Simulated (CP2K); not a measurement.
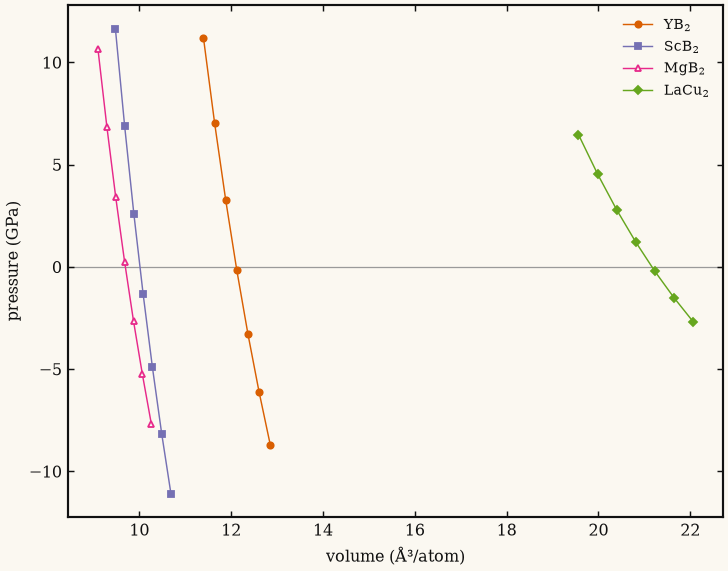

Figure. Pressure against volume, with one curve for each compound, for LaCu₂, MgB₂, ScB₂ and YB₂ (all in space group P6/mmm (No. 191)).

Settings that differ: YB2: density cutoff 6120 eV, k mesh 9×9×7; ScB2: density cutoff 6120 eV, k mesh 10×10×8; MgB2: density cutoff 19000 eV, k mesh 10×10×8; LaCu2: density cutoff 6120 eV, k mesh 7×7×7.

The fitted equilibrium volumes, smallest first, are MgB₂ 9.696, ScB₂ 10.012, YB₂ 12.111, LaCu₂ 21.153 Å³/atom. The fitted bulk moduli, smallest first, are LaCu₂ 69.7, MgB₂ 149.0, YB₂ 164.2, ScB₂ 191.7 GPa. For YB₂, the pressure falls from 11.21 GPa at volume 11.40 Å³/atom to −8.69 GPa at 12.85 Å³/atom, and changes sign near 12.11 Å³/atom. For ScB₂, the pressure falls from 11.65 GPa at volume 9.48 Å³/atom to −11.09 GPa at 10.69 Å³/atom, and changes sign near 10.01 Å³/atom. For MgB₂, the pressure falls from 10.64 GPa at volume 9.10 Å³/atom to −7.67 GPa at 10.26 Å³/atom, and changes sign near 9.70 Å³/atom.

Method: DFT in Gaussian orbitals with a plane-wave density, no spin polarisation; energies at scaled volumes of the given cell, shape and fractions fixed, counted from the fit's minimum, third-order Birch-Murnaghan fit (CP2K 2026.2). Level: PBE.

occupations Fermi–Dirac; smearing width 0.05 eV; potentials GTH PBE with UZH TZVP basis.

Caveats: the atomic fractions, and in a volume scan the shape, are frozen while scaling, which makes layered, chain and framework solids too stiff.

Run times: 4 timed runs behind this (PBE equation of state; inputs of 3 atoms) took 7.4 to 41 min of wall time each, on one thread of various Arm Neoverse and Intel Xeon processors. The hosts were shared, so the times are rough.
